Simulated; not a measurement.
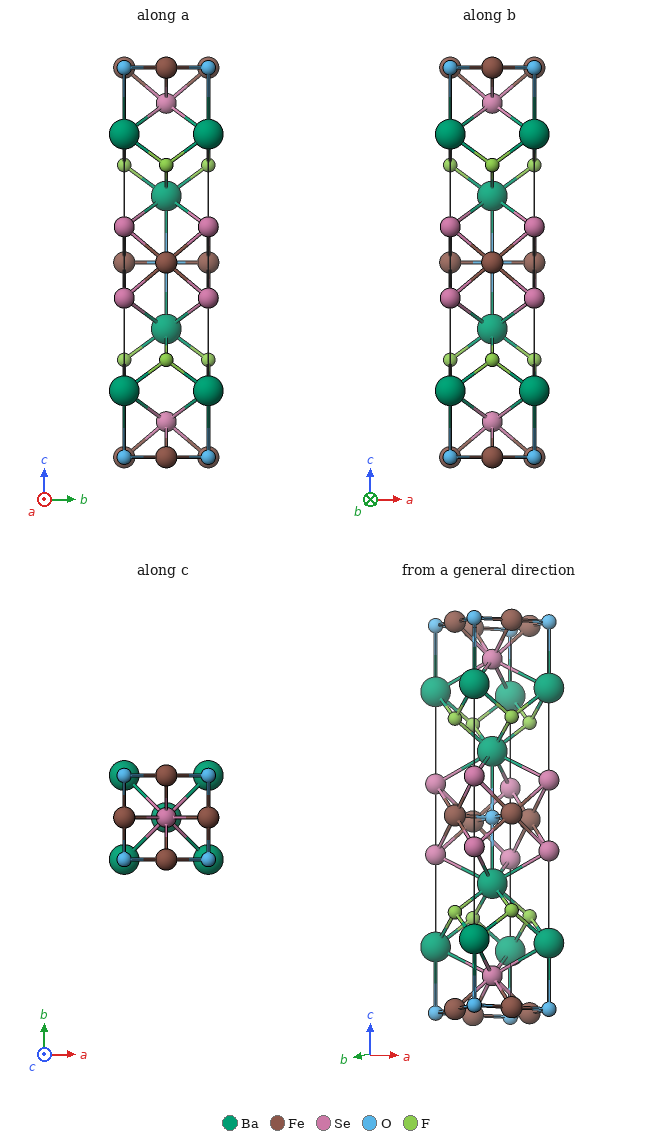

The crystal in a ball-and-stick representation, seen along the a axis, along the b axis, along the c axis and from a general direction. One conventional unit cell is framed, with atoms on its boundary repeated.

Read off the composition.

Answer. Ba2Fe2Se2OF2. The cell holds 4 Ba, 4 Fe, 4 Se, 2 O, 4 F, counting shared atoms by their share.

What are the crystal system and the lattice centring?

Answer. Body-centred tetragonal.

What space-group symmetry does the structure have?

Answer. I4/mmm (No. 139), with Ba on 4e, Fe on 4c, Se on 4e, O on 2a and F on 4d.

To which atoms is each Se bonded?

Answer. Four Ba and four Fe.

Describe the bonded network.

Answer. With all bonds counted the structure is a three-dimensional framework. Leaving out the bonds to Ba, what remains is Fe2Se2O layers parallel to (001).

Origin of the cell: a measured structure from the Crystallography Open Database. Earlier steps of the study may have refined or changed the cell and positions. The program was used for an electronic-structure calculation on it.

The run behind this (9 atoms in its input) took 2.5 min of wall time on 2 threads of Intel Xeon Platinum 8488C (Sapphire Rapids), with a peak memory of 2.6 GiB. The host was shared with other jobs. The program was a development build.
